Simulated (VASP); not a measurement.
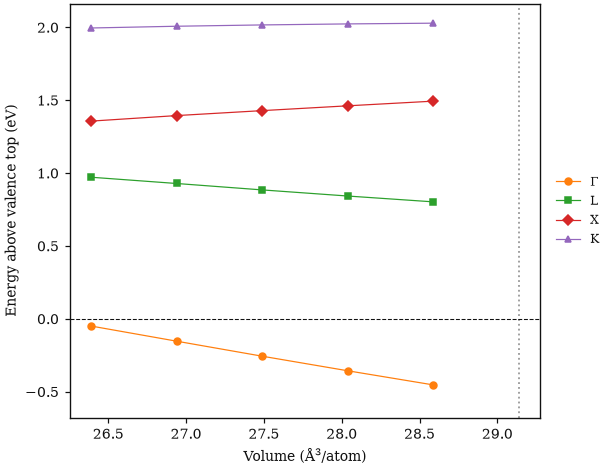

Lowest conduction level at each named k point, counted from the valence-band top at Γ. A negative value at Γ means that the s-like level, then filled, lies under the p-like triplet: the bands are inverted and there is no gap. One run is left out (dotted line).

System: zincblende InAs, space group F-43m (No. 216), 2 atoms in the primitive cell. The cell is scaled uniformly. Computed with VASP 6.6.1: PBEsol, VASP PAW PBE potentials, release 64 (In_d, As), no spin polarisation, no spin-orbit coupling, 8×8×8 k mesh, 520 eV cutoff, Fermi-Dirac smearing of 0.05 eV.

```csv
volume,Γ (eV),L (eV),X (eV),K (eV)
26.39 Å³/atom,−0.05,0.97,1.36,2.00
26.94 Å³/atom,−0.15,0.93,1.40,2.01
27.49 Å³/atom,−0.26,0.89,1.43,2.02
28.04 Å³/atom,−0.36,0.84,1.46,2.02
28.59 Å³/atom,−0.45,0.80,1.49,2.03
```

Fill in the row for 29.14 Å³/atom.

Answer. Fits through the other points against the logarithm of the volume give −0.55 eV at Γ, 0.76 eV at L, 1.53 eV at X and 2.04 eV at K (straight lines). The run itself gives −0.55, 0.76, 1.52 and 2.03 eV, within 0.01 eV of the estimates.

What are the deformation potentials dE/d ln V?

Answer. Straight lines against ln V have slopes of −5.0 eV at Γ, −2.1 eV at L, +1.7 eV at X and +0.4 eV at K.

Which of these conduction levels is lowest, and does that change?

Answer. The lowest is the one at Γ, over the whole range.

The PAW data sets were made with another functional. Spin-orbit coupling is left out, which matters for In and As. Measured InAs has a positive gap at its own volume; this functional understates it.

Wall times with 2 atoms in the input: PBEsol single point, 24 s; PBEsol equation of state (5 runs), 25 to 29 s each. They ran on one MPI rank of Intel Xeon Platinum 8175M (Skylake/Cascade Lake). Launch command: `mpirun -np 1 vasp_std > vasp.out`. Each time covers all that its run computed. The hosts were shared, so the times are rough.
